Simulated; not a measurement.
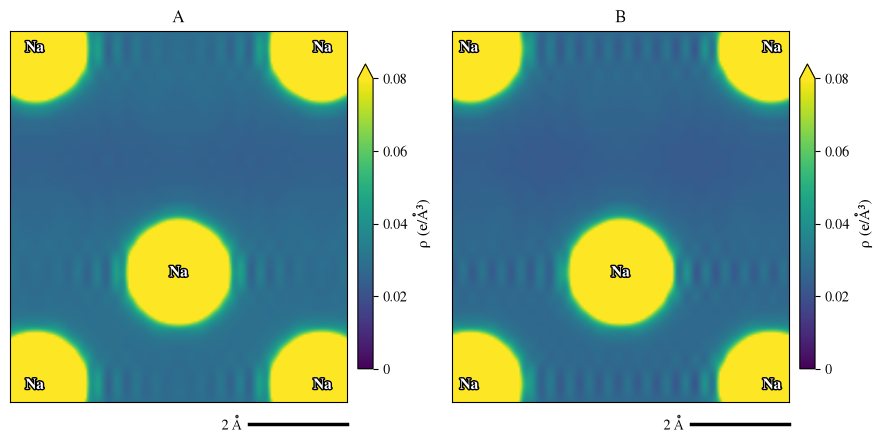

Na. The valence charge density (pseudo) of two cells that differ in size and shape, on the (110) plane of each (indices in the axes of the calculation cell), at one length scale and on one colour scale; one has 39.6 and the other 41.7 Å³ an atom.

Space group P6₃/mmc.

Theory: DFT PBEsol, scalar-relativistic, plane waves, PAW.

Which panel shows the smaller cell, and what does the compression change?

Answer. Panel A is the smaller cell, by 5 % in volume. From the larger cell to the smaller, the shortest Na–Na contact goes from 3.83 to 3.71 Å, and the density at its midpoint from 0.03 to 0.03 e/Å³; the pressure goes from −0.8 to −0.5 GPa.

Of two timed runs behind this (PBEsol single point; inputs of 2 atoms), the shorter took 4.5 s of wall time and the longer 4.9 s, on one thread of Arm Neoverse V2. The hosts were shared with other jobs. The program was a development build.
